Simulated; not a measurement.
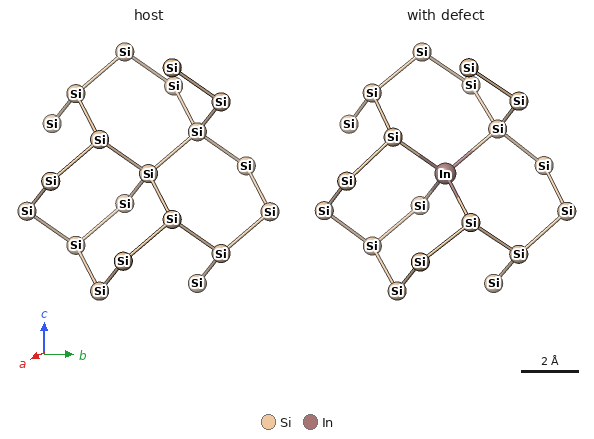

Left: perfect Si. Right: the same region with one point defect, after relaxing the atoms in a supercell of 32 sites. Style: ball-and-stick. Shown: the atoms within 4.6 Å of one point, in a slice 5.0 Å thick across the line of sight, slightly off an axis.

These are results of DFT PBEsol, scalar-relativistic, plane waves, PAW, not measurements. (plane-wave cutoff 420 eV; k-point mesh 3 × 3 × 3; occupations gaussian; smearing width 0.02 eV; collinear spin) The cell is small and the k-mesh coarse, so the numbers are rough. The axes drawn are those of the host's conventional cell.

Question: Which defect is it?

Answer: A silicon atom is replaced by indium.

The charge state of the cell is 0.

Question: How does the lattice respond?

Answer: In the host the Si atom has 4 Si at 2.35 Å; the In atom ends with 4 Si at 2.51 Å. Of the host's atoms, a silicon atom moves furthest from its site, by 0.16 Å.

Wall-clock times with 32 atoms in the input, where recorded: PBEsol single point, 21 s; PBEsol relaxation, 7.1 min. They ran on 4 threads of Intel Xeon at 2.5 GHz (Skylake/Cascade Lake). Each time covers all that its run computed. The machines were shared, so the times are rough. The program was a development build.
